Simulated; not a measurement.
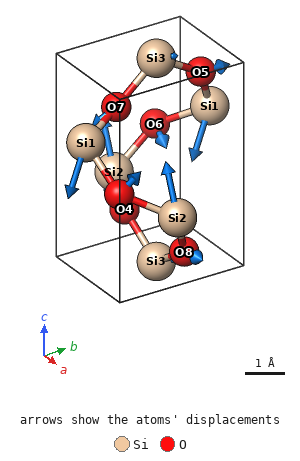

One vibrational mode of solid SiO₂ at the zone centre. Displacements are drawn as blue arrows; their common scale and sign are arbitrary. The picture is a ball-and-stick view of the cell of the calculation, seen slightly off an axis.

The calculation used an electronic-structure code, DFT PBE+D3(BJ), scalar-relativistic, plane waves, PAW. Set-up: plane-wave cutoff 420 eV; k-point mesh 6 × 6 × 4; occupations gaussian; smearing width 0.05 eV; no spin polarisation.

Frequencies are those without the non-analytic (LO–TO) term.

Describe the mode and give its frequency.

Answer. This is the E mode (doubly degenerate; one member of the set is drawn) at 676 cm⁻¹, optical level 10 of 16, counted from below, infrared- and Raman-active by symmetry. The kinetic energy is shared as Si 69 %, O 31 %.

Cost: a run of the PBE+D3(BJ) phonon calculation behind this took 48 s of wall time on 2 threads of Intel Xeon 6975P-C (Granite Rapids), with a peak memory of 0.58 GiB. The host was shared, so the time is rough. The program was a development build.
